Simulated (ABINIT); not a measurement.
# Phonon bands calculation, with input and output: Ti (part 2 of 3)

Ti (Fm-3m, 1 atom in the cell); Kohn-Sham DFT of a periodic cell, LDA, PseudoDojo NC SR LDA v0.4.1 standard, no spin polarisation (ABINIT 10.8.3); cutoff 1142.88 eV, 10×10×10 k-mesh, cold smearing of 0.136 eV. The structure derives from an entry of the Crystallography Open Database.

Geometry of the input (Å; fractional positions):
```
0.0000  2.0003  2.0003
2.0003  0.0000  2.0003
2.0003  2.0003  0.0000
Ti 0.0000  0.0000  0.0000
```

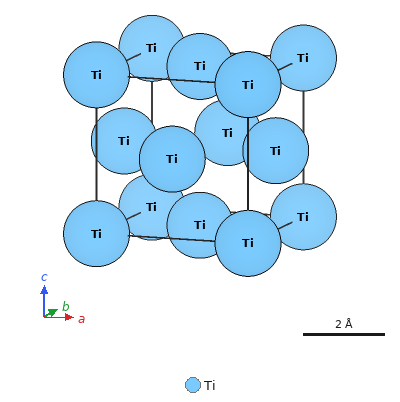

**Figure 1.** The structure as given in the input (spheres-only view of the cell 4 times as large as that of the calculation, set on its symmetry axes, seen slightly off an axis). An atom can appear more than once, as a periodic image.

The program's output, continued:
```
 Exchange-correlation functional for the present dataset will be:
  LDA: Perdew-Wang 92 LSD fit to Ceperley-Alder data - ixc=7
  J.P.Perdew and Y.Wang, PRB 45, 13244 (1992)

 Real(R)+Recip(G) space primitive vectors, cartesian coordinates (Bohr,Bohr^-1):
 R(1)=  0.0000000  3.7799427  3.7799427  G(1)= -0.1322771  0.1322771  0.1322771
 R(2)=  3.7799427  0.0000000  3.7799427  G(2)=  0.1322771 -0.1322771  0.1322771
 R(3)=  3.7799427  3.7799427  0.0000000  G(3)=  0.1322771  0.1322771 -0.1322771
 Unit cell volume ucvol=  1.0801539E+02 bohr^3
 Angles (23,13,12)=  6.00000000E+01  6.00000000E+01  6.00000000E+01 degrees
 setup1 : take into account q-point for computing boxcut.

 getcut: wavevector=  0.0000  0.0000  0.0000  ngfft=  32  32  32
         ecut(hartree)=     42.000   => boxcut(ratio)=   2.05192
--------------------------------------------------------------------------------

 ==>  initialize data related to q vector <==

 The list of irreducible perturbations for this q vector is:
    1)    idir= 1    ipert=   1

================================================================================

 The perturbation idir=   2  ipert=   1 is
 symmetric of a previously calculated perturbation.
 So, its SCF calculation is not needed.

 The perturbation idir=   3  ipert=   1 is
 symmetric of a previously calculated perturbation.
 So, its SCF calculation is not needed.

--------------------------------------------------------------------------------
 Perturbation wavevector (in red.coord.)   0.000000  0.000000  0.000000
 Perturbation : displacement of atom   1   along direction   1
 Found     4 symmetries that leave the perturbation invariant.
 symkpt : the number of k-points, thanks to the symmetries,
 is reduced to   171 .

--------------------------------------------------------------------------------

--------------------------------------------------------------------------------

 dfpt_looppert : total number of electrons, from k and k+q
  fully or partially occupied states are    1.200000E+01 and    1.200000E+01.
 Initialisation of the first-order wave-functions :
  ireadwf=   0

--- !BeginCycle
iteration_state: {dtset: 2, }
solver: {iscf: 7, nstep: 80, nline: 4, wfoptalg: 0, }
tolerances: {tolvrs: 1.00E-08, }
...

     iter   2DEtotal(Ha)        deltaE(Ha) residm    vres2
-ETOT  1   1.0135279841292     -2.727E+03 2.667E+01 2.563E+02
 ETOT  2  4.81116616436594E-03 -1.009E+00 5.008E-02 1.145E+01
 ETOT  3  4.50569308561910E-04 -4.361E-03 2.928E-04 3.995E-01
 ETOT  4  1.14988554635431E-04 -3.356E-04 2.657E-06 8.316E-03
 ETOT  5  1.12343491657896E-04 -2.645E-06 1.130E-07 1.337E-05
 ETOT  6  1.12339904156045E-04 -3.588E-09 1.008E-09 1.137E-07
 ETOT  7  1.12339777736281E-04 -1.264E-10 3.878E-11 3.566E-11

 At SCF step    7       vres2   =  3.57E-11 < tolvrs=  1.00E-08 =>converged.
================================================================================

 ----iterations are completed or convergence reached----

 Mean square residual over all n,k,spin=   71.918E-15; max=  38.777E-12

 2DEtotal=    0.1123397773E-03 Ha. Also 2DEtotal=    0.305692107040E-02 eV
    (2DErelax=   -2.7275992944E+03 Ha. 2DEnonrelax=    2.7275994068E+03 Ha)
    (  non-var. 2DEtotal :    1.1168372965E-04 Ha)

================================================================================

 ---- first-order wavefunction calculations are completed ----

 ==> Compute Derivative Database <==

  Dynamical matrix, in cartesian coordinates,
   if specified in the inputs, asr has been imposed
     j1       j2             matrix element
  dir pert dir pert     real part    imaginary part

  Phonon wavevector (reduced coordinates) :  0.00000  0.00000  0.00000
 Phonon energies in Hartree :
   0.000000E+00  0.000000E+00  0.000000E+00
 Phonon frequencies in cm-1    :
   0.000000E+00  0.000000E+00  0.000000E+00

================================================================================
== DATASET  3 ==================================================================

--- !DatasetInfo
iteration_state: {dtset: 3, }
dimensions: {natom: 1, nkpt: 1000, mband: 14, nsppol: 1, nspinor: 1, nspden: 1, mpw: 1422, }
cutoff_energies: {ecut:  42.0, pawecutdg:  -1.0, }
electrons: {nelect:   1.20000000E+01, charge:   0.00000000E+00, occopt:   4.00000000E+00, tsmear:   4.99791000E-03, }
meta: {optdriver: 1, rfphon: 1, }
...

 mkfilename : getwfk/=0, take file _WFK from output of DATASET   1.

 Exchange-correlation functional for the present dataset will be:
  LDA: Perdew-Wang 92 LSD fit to Ceperley-Alder data - ixc=7
  J.P.Perdew and Y.Wang, PRB 45, 13244 (1992)

 Real(R)+Recip(G) space primitive vectors, cartesian coordinates (Bohr,Bohr^-1):
 R(1)=  0.0000000  3.7799427  3.7799427  G(1)= -0.1322771  0.1322771  0.1322771
 R(2)=  3.7799427  0.0000000  3.7799427  G(2)=  0.1322771 -0.1322771  0.1322771
 R(3)=  3.7799427  3.7799427  0.0000000  G(3)=  0.1322771  0.1322771 -0.1322771
 Unit cell volume ucvol=  1.0801539E+02 bohr^3
 Angles (23,13,12)=  6.00000000E+01  6.00000000E+01  6.00000000E+01 degrees
 setup1 : take into account q-point for computing boxcut.

 getcut: wavevector=  0.5000  0.0000  0.0000  ngfft=  32  32  32
         ecut(hartree)=     42.000   => boxcut(ratio)=   1.98831

--- Pseudopotential description ------------------------------------------------
- pspini: atom type   1  psp file is ./Ti.upf
  22.00000  12.00000  180309                  znucl, zion, pspdat
12 -1012 2 -1 1568                            pspcod,pspxc,lmax,lloc,mmax
     nproj     2     2     2

--------------------------------------------------------------------------------

 ==>  initialize data related to q vector <==

 The list of irreducible perturbations for this q vector is:
    1)    idir= 1    ipert=   1
    2)    idir= 2    ipert=   1

================================================================================

 The perturbation idir=   3  ipert=   1 is
 symmetric of a previously calculated perturbation.
 So, its SCF calculation is not needed.

--------------------------------------------------------------------------------
 Perturbation wavevector (in red.coord.)   0.500000  0.000000  0.000000
 Perturbation : displacement of atom   1   along direction   1
 Found     2 symmetries that leave the perturbation invariant.
 symkpt : the number of k-points, thanks to the symmetries,
 is reduced to   550 .

--------------------------------------------------------------------------------

--------------------------------------------------------------------------------

 dfpt_looppert : total number of electrons, from k and k+q
  fully or partially occupied states are    1.200000E+01 and    1.200000E+01.
 Initialisation of the first-order wave-functions :
  ireadwf=   0

--- !BeginCycle
iteration_state: {dtset: 3, }
solver: {iscf: 7, nstep: 80, nline: 4, wfoptalg: 0, }
tolerances: {tolvrs: 1.00E-08, }
...

     iter   2DEtotal(Ha)        deltaE(Ha) residm    vres2
-ETOT  1   7.9167869315337     -3.017E+03 2.484E+01 4.914E+04
 ETOT  2   2.0066844893671     -5.910E+00 2.606E-01 5.336E+03
 ETOT  3   1.3673867852516     -6.393E-01 1.093E-02 3.044E+01
 ETOT  4   1.3595005071623     -7.886E-03 1.201E-04 4.081E-01
 ETOT  5   1.3592441414083     -2.564E-04 3.528E-06 3.366E-03
 ETOT  6   1.3592416569375     -2.484E-06 4.263E-07 3.879E-04
 ETOT  7   1.3592426831854      1.026E-06 2.297E-08 6.782E-03
 ETOT  8   1.3592415899719     -1.093E-06 2.797E-09 3.744E-07
 ETOT  9   1.3592415898496     -1.223E-10 2.242E-10 3.354E-08
 ETOT 10   1.3592415898869      3.729E-11 1.946E-11 2.189E-10

 At SCF step   10       vres2   =  2.19E-10 < tolvrs=  1.00E-08 =>converged.
================================================================================

 ----iterations are completed or convergence reached----

 Mean square residual over all n,k,spin=   10.173E-15; max=  19.459E-12

 2DEtotal=    0.1359241590E+01 Ha. Also 2DEtotal=    0.369868479040E+02 eV
    (2DErelax=   -3.0235375258E+03 Ha. 2DEnonrelax=    3.0248967673E+03 Ha)
    (  non-var. 2DEtotal :    1.3592419397E+00 Ha)

--------------------------------------------------------------------------------
 Perturbation wavevector (in red.coord.)   0.500000  0.000000  0.000000
 Perturbation : displacement of atom   1   along direction   2
 The set of symmetries contains only one element for this perturbation.
 symkpt : not enough symmetry to change the number of k points.

--------------------------------------------------------------------------------

--------------------------------------------------------------------------------

 dfpt_looppert : total number of electrons, from k and k+q
  fully or partially occupied states are    1.200000E+01 and    1.200000E+01.
 Initialisation of the first-order wave-functions :
  ireadwf=   0

--- !BeginCycle
iteration_state: {dtset: 3, }
solver: {iscf: 7, nstep: 80, nline: 4, wfoptalg: 0, }
tolerances: {tolvrs: 1.00E-08, }
...

     iter   2DEtotal(Ha)        deltaE(Ha) residm    vres2
-ETOT  1   1.6808533939535     -2.748E+03 2.781E+01 2.626E+02
 ETOT  2  0.57073880216802     -1.110E+00 5.130E-02 1.096E+01
 ETOT  3  0.56741990525796     -3.319E-03 6.858E-04 1.754E-01
 ETOT  4  0.56725499237717     -1.649E-04 4.759E-05 3.803E-02
 ETOT  5  0.56723869904106     -1.629E-05 1.816E-06 2.418E-05
 ETOT  6  0.56723869460136     -4.440E-09 1.231E-07 1.964E-07
 ETOT  7  0.56723869465321      5.184E-11 7.536E-09 7.140E-07
 ETOT  8  0.56723869464684     -6.366E-12 5.324E-10 6.453E-07
 ETOT  9  0.56723869457817     -6.867E-11 3.320E-11 1.431E-10

 At SCF step    9       vres2   =  1.43E-10 < tolvrs=  1.00E-08 =>converged.
================================================================================

 ----iterations are completed or convergence reached----

 Mean square residual over all n,k,spin=   14.460E-15; max=  33.200E-12

 2DEtotal=    0.5672386946E+00 Ha. Also 2DEtotal=    0.154353512118E+02 eV
    (2DErelax=   -2.7488855634E+03 Ha. 2DEnonrelax=    2.7494528021E+03 Ha)
    (  non-var. 2DEtotal :    5.6723548144E-01 Ha)

================================================================================

 ---- first-order wavefunction calculations are completed ----

 ==> Compute Derivative Database <==

  Dynamical matrix, in cartesian coordinates,
   if specified in the inputs, asr has been imposed
     j1       j2             matrix element
  dir pert dir pert     real part    imaginary part

   1    1   1    1         0.0337079660         0.0000000069
   1    1   2    1        -0.0138578861        -0.0000000069
   1    1   3    1        -0.0138578861        -0.0000000069

   2    1   1    1        -0.0138578861        -0.0000000069
   2    1   2    1         0.0337079660         0.0000000069
   2    1   3    1         0.0138578861         0.0000000069

   3    1   1    1        -0.0138578861        -0.0000000069
   3    1   2    1         0.0138578861         0.0000000069
   3    1   3    1         0.0337079660         0.0000000069

  Phonon wavevector (reduced coordinates) :  0.50000  0.00000  0.00000
 Phonon energies in Hartree :
   4.768964E-04  4.768964E-04  8.389016E-04
 Phonon frequencies in cm-1    :
   1.046667E+02  1.046667E+02  1.841176E+02

================================================================================
== DATASET  4 ==================================================================

--- !DatasetInfo
iteration_state: {dtset: 4, }
dimensions: {natom: 1, nkpt: 1000, mband: 14, nsppol: 1, nspinor: 1, nspden: 1, mpw: 1422, }
cutoff_energies: {ecut:  42.0, pawecutdg:  -1.0, }
electrons: {nelect:   1.20000000E+01, charge:   0.00000000E+00, occopt:   4.00000000E+00, tsmear:   4.99791000E-03, }
meta: {optdriver: 1, rfphon: 1, }
...

 mkfilename : getwfk/=0, take file _WFK from output of DATASET   1.

 Exchange-correlation functional for the present dataset will be:
  LDA: Perdew-Wang 92 LSD fit to Ceperley-Alder data - ixc=7
  J.P.Perdew and Y.Wang, PRB 45, 13244 (1992)

 Real(R)+Recip(G) space primitive vectors, cartesian coordinates (Bohr,Bohr^-1):
 R(1)=  0.0000000  3.7799427  3.7799427  G(1)= -0.1322771  0.1322771  0.1322771
 R(2)=  3.7799427  0.0000000  3.7799427  G(2)=  0.1322771 -0.1322771  0.1322771
 R(3)=  3.7799427  3.7799427  0.0000000  G(3)=  0.1322771  0.1322771 -0.1322771
 Unit cell volume ucvol=  1.0801539E+02 bohr^3
 Angles (23,13,12)=  6.00000000E+01  6.00000000E+01  6.00000000E+01 degrees
 setup1 : take into account q-point for computing boxcut.

 getcut: wavevector=  0.5000  0.5000  0.0000  ngfft=  32  32  32
         ecut(hartree)=     42.000   => boxcut(ratio)=   1.98883

--- Pseudopotential description ------------------------------------------------
- pspini: atom type   1  psp file is ./Ti.upf
  22.00000  12.00000  180309                  znucl, zion, pspdat
12 -1012 2 -1 1568                            pspcod,pspxc,lmax,lloc,mmax
     nproj     2     2     2

--------------------------------------------------------------------------------

 ==>  initialize data related to q vector <==

 The list of irreducible perturbations for this q vector is:
    1)    idir= 1    ipert=   1

================================================================================

 The perturbation idir=   2  ipert=   1 is
 symmetric of a previously calculated perturbation.
 So, its SCF calculation is not needed.

 The perturbation idir=   3  ipert=   1 is
 symmetric of a previously calculated perturbation.
 So, its SCF calculation is not needed.

--------------------------------------------------------------------------------
 Perturbation wavevector (in red.coord.)   0.500000  0.500000  0.000000
 Perturbation : displacement of atom   1   along direction   1
 Found     2 symmetries that leave the perturbation invariant.
 symkpt : the number of k-points, thanks to the symmetries,
 is reduced to   550 .

--------------------------------------------------------------------------------

--------------------------------------------------------------------------------

 dfpt_looppert : total number of electrons, from k and k+q
  fully or partially occupied states are    1.200000E+01 and    1.200000E+01.
 Initialisation of the first-order wave-functions :
  ireadwf=   0

--- !BeginCycle
iteration_state: {dtset: 4, }
solver: {iscf: 7, nstep: 80, nline: 4, wfoptalg: 0, }
tolerances: {tolvrs: 1.00E-08, }
...

     iter   2DEtotal(Ha)        deltaE(Ha) residm    vres2
-ETOT  1   6.6724451123284     -2.922E+03 2.530E+01 2.253E+04
 ETOT  2   2.7990001252922     -3.873E+00 5.420E-01 3.320E+03
 ETOT  3   2.3061755987580     -4.928E-01 7.090E-02 7.367E+00
 ETOT  4   2.3033103790506     -2.865E-03 2.350E-02 2.052E-01
 ETOT  5   2.3031545766018     -1.558E-04 7.915E-03 4.123E-03
 ETOT  6   2.3031518407945     -2.736E-06 2.668E-03 8.886E-06
 ETOT  7   2.3031518394384     -1.356E-09 9.692E-04 2.140E-06
 ETOT  8   2.3031518426821      3.244E-09 3.262E-04 1.636E-05
 ETOT  9   2.3031518388864     -3.796E-09 1.184E-04 4.315E-08
 ETOT 10   2.3031518388332     -5.321E-11 3.816E-05 4.178E-11

 At SCF step   10       vres2   =  4.18E-11 < tolvrs=  1.00E-08 =>converged.
================================================================================

 ----iterations are completed or convergence reached----

 Mean square residual over all n,k,spin=   57.818E-10; max=  38.159E-06

 2DEtotal=    0.2303151839E+01 Ha. Also 2DEtotal=    0.626719542696E+02 eV
    (2DErelax=   -2.9261471694E+03 Ha. 2DEnonrelax=    2.9284503213E+03 Ha)
    (  non-var. 2DEtotal :    2.3031514919E+00 Ha)

================================================================================

 ---- first-order wavefunction calculations are completed ----

 ==> Compute Derivative Database <==

  Dynamical matrix, in cartesian coordinates,
   if specified in the inputs, asr has been imposed
     j1       j2             matrix element
  dir pert dir pert     real part    imaginary part

   1    1   1    1         0.0547332297         0.0000000000

   2    1   2    1         0.0547332297         0.0000000000

   3    1   3    1         0.1064619542         0.0000000000

  Phonon wavevector (reduced coordinates) :  0.50000  0.50000  0.00000
 Phonon energies in Hartree :
   7.918965E-04  7.918965E-04  1.104435E-03
 Phonon frequencies in cm-1    :
   1.738012E+02  1.738012E+02  2.423954E+02

== END DATASET(S) ==============================================================
================================================================================

 -outvars: echo values of variables after computation  --------
            acell      1.0000000000E+00  1.0000000000E+00  1.0000000000E+00 Bohr
           etotal1    -5.9343865573E+01
           etotal2     1.1233977774E-04
           etotal3     5.6723869458E-01
           etotal4     2.3031518388E+00
            fcart1    -0.0000000000E+00 -0.0000000000E+00 -0.0000000000E+00
            fcart2     0.0000000000E+00  0.0000000000E+00  0.0000000000E+00
            fcart3     0.0000000000E+00  0.0000000000E+00  0.0000000000E+00
            fcart4     0.0000000000E+00  0.0000000000E+00  0.0000000000E+00
            rprim      0.0000000000E+00  3.7799427277E+00  3.7799427277E+00
                       3.7799427277E+00  0.0000000000E+00  3.7799427277E+00
                       3.7799427277E+00  3.7799427277E+00  0.0000000000E+00
           strten1    -4.4885365268E-06 -4.4885365268E-06 -4.4885365268E-06
                       0.0000000000E+00  0.0000000000E+00  0.0000000000E+00
           strten2     0.0000000000E+00  0.0000000000E+00  0.0000000000E+00
                       0.0000000000E+00  0.0000000000E+00  0.0000000000E+00
           strten3     0.0000000000E+00  0.0000000000E+00  0.0000000000E+00
                       0.0000000000E+00  0.0000000000E+00  0.0000000000E+00
           strten4     0.0000000000E+00  0.0000000000E+00  0.0000000000E+00
                       0.0000000000E+00  0.0000000000E+00  0.0000000000E+00
 Calculation completed.
```

File anaddb.abo:
```
.Version 10.8.3 of ANADDB
================================================================================

 -outvars_anaddb: echo values of input variables ----------------------

 Flags :
     ifcflag         1
 Miscellaneous information :
         asr         2
      chneut         0
 Interatomic Force Constants Inputs :
      dipdip         0
     dipquad         0
    quadquad         0
      ifcana         0
      ifcout         0
 Description of grid 1 :
        brav         1
       ngqpt         2         2         2
      nqshft         1
      q1shft
                     0.00000000E+00  0.00000000E+00  0.00000000E+00
 Phonon DOS information :
   dosdeltae  2.00000000E-05
    dossmear  4.55633525E-06
 Description of grid 2 (Fourier interp. or BZ sampling):
      ng2qpt        20        20        20
      ngrids         4
      q2shft         0.00000000E+00  0.00000000E+00  0.00000000E+00

================================================================================

 read the DDB information and perform some checks

  ==== Info on the Cryst% object ====
 Real(R)+Recip(G) space primitive vectors, cartesian coordinates (Bohr,Bohr^-1):
 R(1)=  0.0000000  3.7799427  3.7799427  G(1)= -0.1322771  0.1322771  0.1322771
 R(2)=  3.7799427  0.0000000  3.7799427  G(2)=  0.1322771 -0.1322771  0.1322771
 R(3)=  3.7799427  3.7799427  0.0000000  G(3)=  0.1322771  0.1322771 -0.1322771
 Unit cell volume ucvol=  1.0801539E+02 bohr^3
 Angles (23,13,12)=  6.00000000E+01  6.00000000E+01  6.00000000E+01 degrees
 Time-reversal symmetry is present
 Reduced atomic positions [iatom, xred, symbol]:
    1)    0.0000000  0.0000000  0.0000000  Ti

 DDB file with 5 blocks has been read.

================================================================================

 Calculation of the interatomic forces
```

The ABINIT run behind this took 7.3 min on 4 MPI ranks of Arm Neoverse N1. The host was shared, so the time is rough.
